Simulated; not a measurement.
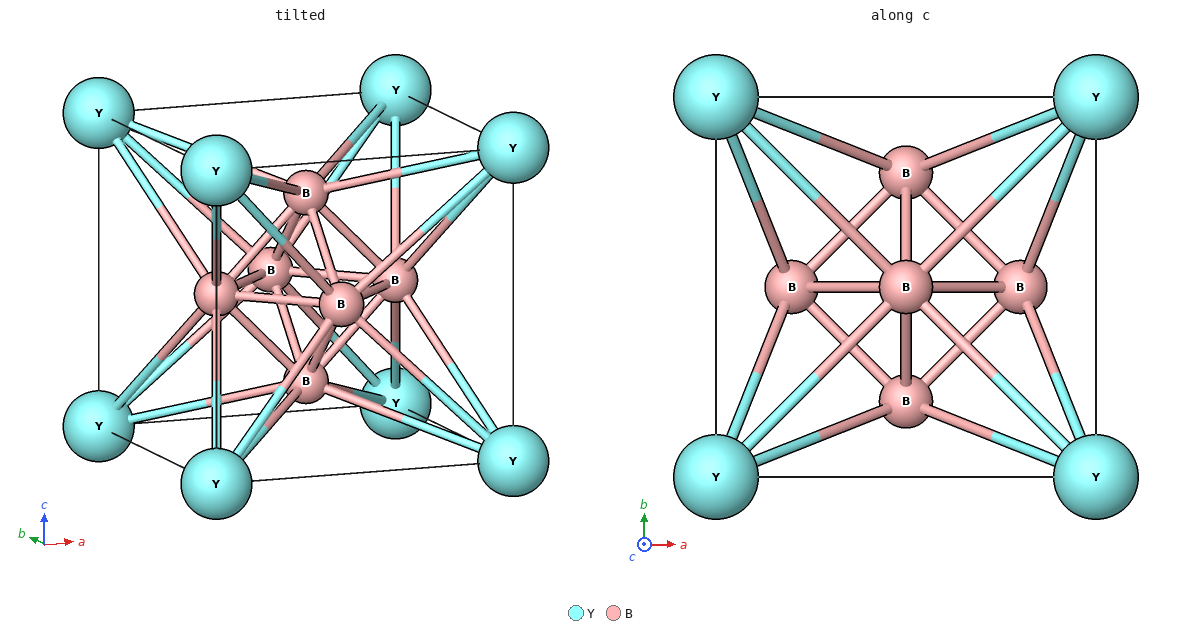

Structure drawing (ball-and-stick), viewed slightly off an axis and along the c axis. One conventional unit cell is outlined, and atoms on its boundary appear in each equivalent place. Cell: a = 4.10 Å, b = 4.10 Å, c = 4.10 Å, α = 90.00°, β = 90.00°, γ = 90.00°.

Its origin is a structure as deposited in the Crystallography Open Database. Earlier steps of the study may have refined or changed the cell and positions. It was run through an electronic-structure code as a DFT input.

### Give a description of the structure.

Its composition is YB6. The atoms follow space group Pm-3m (No. 221); the Bravais lattice is primitive cubic. Prototype: CaB₆ type. Content of the cell: 1 Y, 6 B (Z = 1). Y bonds to 24 B at about 3.0 Å. Each B has five B and four Y (about 1.6 to 1.7 Å to B, 3.0 Å to Y). The bonds build a three-dimensional framework.

Level of theory and settings: unnamed code, DFT r2SCAN, scalar-relativistic, plane waves, PAW, 500 eV cutoff, a 10×10×10 k-point grid, Gaussian smearing of 0.1 eV, no spin polarisation.

### Is it conducting or gapped at this level?

No gap: in this calculation bands cross the Fermi level.

### What charge does Bader's analysis assign to each element?

Y +1.93 e; B -0.32 e.

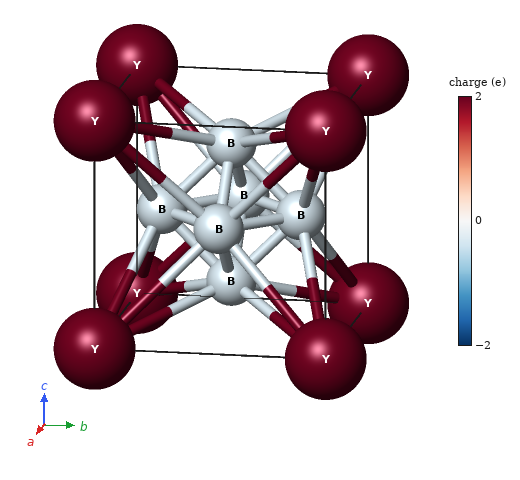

The atoms coloured by those charges. The run's cell of 7 atoms is drawn.

### Is the structure relaxed at this level of theory?

No. The largest force is 0.03 eV/Å, on B. The pressure is -1.1 GPa, so the cell would contract.

The r2SCAN single point behind this (7 atoms in its input) took 46 s (wall time) on 2 threads of Arm Neoverse V1, with a peak memory of 0.54 GiB. Launch command: `dft run input.yaml --threads 2 --pin off --max-ram 5120MiB --backend cpu --events-out ev --progress --plain --runs-dir out`. The host was shared, and the program was a development build.
